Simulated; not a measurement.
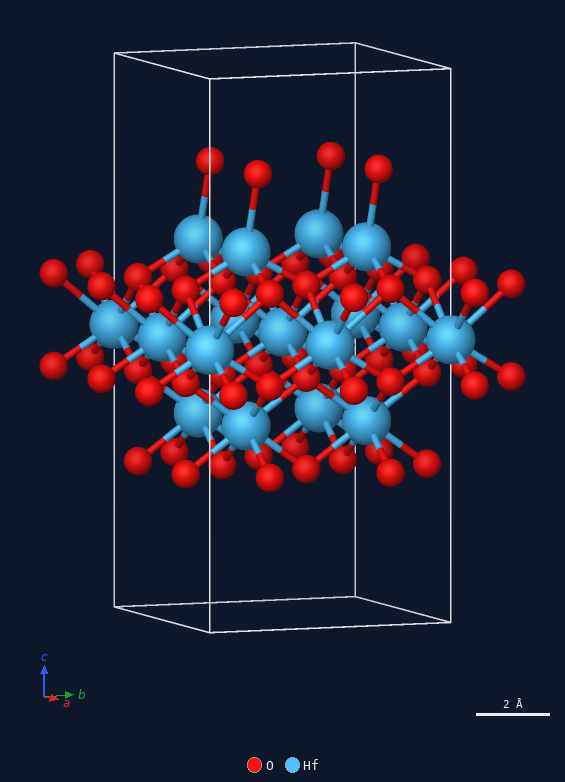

**Figure 1.** The structure as given in the input (ball-and-stick view of the 2 × 2 repeat of the cell, with the vacuum cut short, seen slightly off an axis; bonded neighbours outside the cell are drawn too). An atom can appear more than once, as a periodic image.

Hf₃O₇: geometry relaxation (part 1 of 5)

- system: Hf₃O₇ (slab, 10 atoms in the cell)
- method: DFT PBEsol, scalar-relativistic, plane waves, PAW

The structure derives from an entry of the Crystallography Open Database. The run did not end well. The input holds or restrains some coordinates. It belongs to a series of runs on one base structure; here: O put at a bridge Hf-O site.

### Input file
```yaml
crystal:
  lattice:
    - [3.5665804215, 0.0, 0.0]
    - [0.0, 3.5665804215, 0.0]
    - [0.0, 0.0, 25.3048830043]
  atoms:
    - { symbol: O, position: [0.5, 0.0, 0.3359035486] }
    - { symbol: O, position: [0.0, 0.5, 0.3359035486] }
    - { symbol: Hf, position: [0.5, 0.5, 0.3857349034] }
    - { symbol: O, position: [0.0, 0.5, 0.4355662581] }
    - { symbol: O, position: [0.5, 0.0, 0.4355662581] }
    - { symbol: Hf, position: [0.0, 0.0, 0.4783108515] }
    - { symbol: O, position: [0.5, 0.0, 0.5368061229] }
    - { symbol: O, position: [0.0, 0.5, 0.5368061229] }
    - { symbol: Hf, position: [0.5, 0.5, 0.5757992492] }
    - { symbol: O, position: [0.75, 0.5, 0.6643197138], spin: 2.0 }
basis:
  ecutwfc: 420
kpoints:
  mp_grid: { grid: [8, 8, 1] }
hamiltonian:
  xc: pbesol
scf:
  occupations: { method: gaussian, width: 0.05 }
output:
  forces: true
  eigenvalues: true
  populations: true
  write_density: true
  write_potential: true
  elf: true
  volumetric_format: npy
magnetization:
  spin_polarized: true
relax:
  adjacent_minimum: "off"
  f_tol: 0.03
  max_steps: 70
  constraints: [{ sites: [0, 1, 2, 3, 4] }]
efield:
  axis: 3
  dipole_correction: true
  ramp_width: 0.04
```

Run as:
```bash
dft run input.yaml --threads 2 --pin off --max-ram 5120MiB --backend cpu --events-out ev --progress --plain --runs-dir out
```

### The program's output
```
Engine: dft, aarch64-unknown-linux-gnu
Pseudopotentials: kind: paw
Pseudopotential: O, paw, valence charge 6, recommended cutoff 420 eV (normal), O.paw
Pseudopotential: Hf, paw, valence charge 26, recommended cutoff 420 eV (normal), Hf.paw
Functional definition: PBEsol
  exchange = pbesol_x
  correlation = pbesol_c
Crystal: 10 atoms, lattice volume = 321.891 Å³
Basis set: ecut = 420 eV, 6257 PW (Γ), exchange–correlation on 48×48×360 points (8 copies of the dense FFT grid, shifted against one another)
Bands: 74, of which v1, the nominal top of the filled ones, is band 60 counted from 1 (59 counted from 0)
Symmetry: 2 space group operations
k-points: 25 of 64 (time reversal used)
Non-local potential: O, projectors of the file, l = 0: 2, l = 1: 2, l = 2: 1
Non-local potential: Hf, projectors of the file, l = 0: 3, l = 1: 2, l = 2: 2, l = 3: 3
PAW form: soft (Blöchl's): semilocal exchange-correlation on the pseudo side does not see the compensation charge
PAW frozen core: O, regenerated for the run's functional, and the local potential with it (the file was generated under x = pbe(κ = 0.804, μ = 0.2195149727645171), c = pbe(β = 0.06672455060314922))
PAW frozen core: Hf, regenerated for the run's functional, and the local potential with it (the file was generated under x = pbe(κ = 0.804, μ = 0.2195149727645171), c = pbe(β = 0.06672455060314922))
PAW one-centre angular grid: O, 110 points (default); XC on 64 Gauss nodes
PAW one-centre angular grid: Hf, 590 points (default); XC on 64 Gauss nodes
Initial density: superposition of atomic densities (neutral atoms: chi_scale 0, normalization atom)
Starting moments: Σ|m| = 2 μB on 1 of 10 sites
Initial wavefunctions: pseudopotential atomic-orbital guess
Functional: x = pbesol(κ = 0.804, μ = 0.12345679012345678), c = pbesol(β = 0.046)
```

Timing: the PBEsol relaxation behind this (10 atoms in its input) was stopped at its time limit after 13 min of wall time on 2 threads of Arm Neoverse V2, with a peak memory of 1.2 GiB. The host was shared, and the program was a development build.
